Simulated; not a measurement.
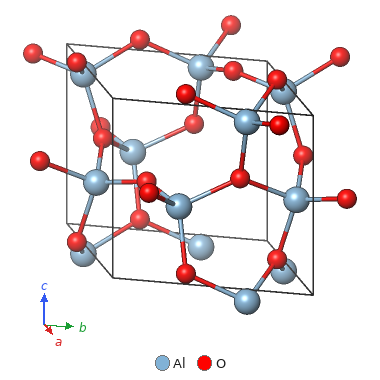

The system is Al2O3 (Cmc2_1, No. 36; 10 atoms in the cell); the picture shows the reference structure. The energy is mapped over two homogeneous strains (x along [1 0 0], y along [0 1 0], z along [0 0 1] of the conventional cell). First axis: engineering shear strain xy. Second axis: equal normal strain along x and y. Nothing is relaxed (fractional coordinates fixed). The scan uses a 9 × 9 grid; 45 points were computed and 36 follow by symmetry. Points are written as (first, second). Energies are in meV/atom, from the lowest grid point. Level of theory: DFT PBEsol, scalar-relativistic, plane waves, PAW. Settings: cutoff 520 eV, k-mesh 6×6×6, gaussian smearing 0.05 eV, no spin polarisation.

Its coordinates:

```xyz
10
Lattice="4.8541 -2.7650 0.0000 4.8541 2.7650 0.0000 0.0000 0.0000 4.9409" Properties=species:S:1:pos:R:3 pbc="T T T"
Al    8.0792   -0.8873    4.6009
Al    1.6291   -0.8873    4.6009
Al    8.0792    0.8873    2.1305
Al    1.6291    0.8873    2.1305
O     4.8541   -1.5548    2.4277
O     7.5592   -0.6625    2.9003
O     2.1491   -0.6625    2.9003
O     7.5592    0.6625    0.4299
O     2.1491    0.6625    0.4299
O     4.8541    1.5548    4.8981
```

Range: engineering shear strain xy from −30.0 to 30.0 %; equal normal strain along x and y from −15.00 to 15.00 %.

What will the energy surface look like?

Answer. The lowest grid point is at (0.0 %, 0.00 %). It is the only kind of minimum in the scanned range. The highest grid point, (−30.0 %, −15.00 %), lies 2070 meV/atom above the lowest. Round the minimum the two coordinates are nearly uncoupled. The gap on the k-mesh is 4.2 eV at the lowest point and runs from 1.6 to 5.5 eV over the map.

```
second ↓, first →  −30.0  −22.5  −15.0  −7.5   0.0   7.5  15.0  22.5  30.0
            15.00    639    588    553   532   526   532   553   588   639
            11.25    479    409    362   334   325   334   362   409   479
             7.50    363    271    208   171   159   171   208   271   363
             3.75    311    191    108    60    44    60   108   191   311
             0.00    345    191     84    21     0    21    84   191   345
            −3.75    495    297    160    80    53    80   160   297   495
            −7.50    798    547    373   271   237   271   373   547   798
           −11.25   1302    985    765   636   593   636   765   985  1302
           −15.00   2070   1670   1393  1230  1176  1230  1393  1670  2070
```

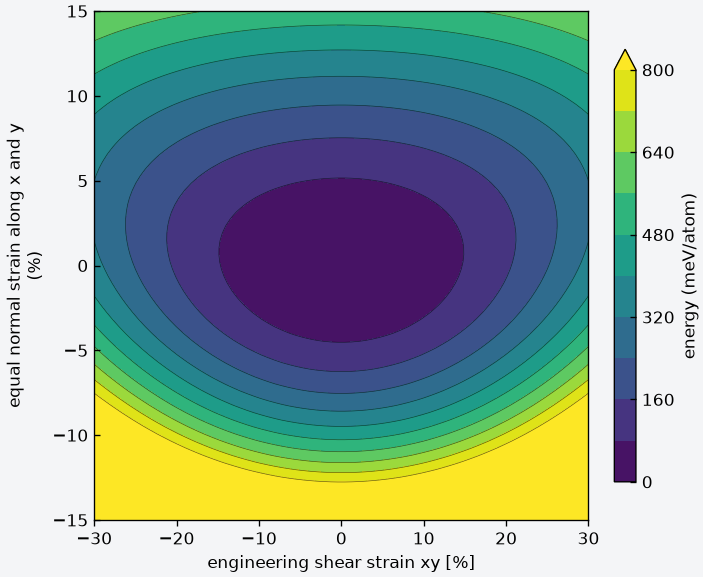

In the figure: filled contours, one colour for all values above the top of the scale. Between grid points the surface is interpolated.

Each point was launched as `dft run input.yaml --threads 4 --pin off --max-ram 8192MiB --backend cpu --events-out ev --progress --plain --runs-dir out`. Time for the 45 points that were run: 2.5 min on 4 threads of AMD EPYC 9R45 96-Core Processor (Zen 5) (shared host).

PAW datasets: the set soft_1.
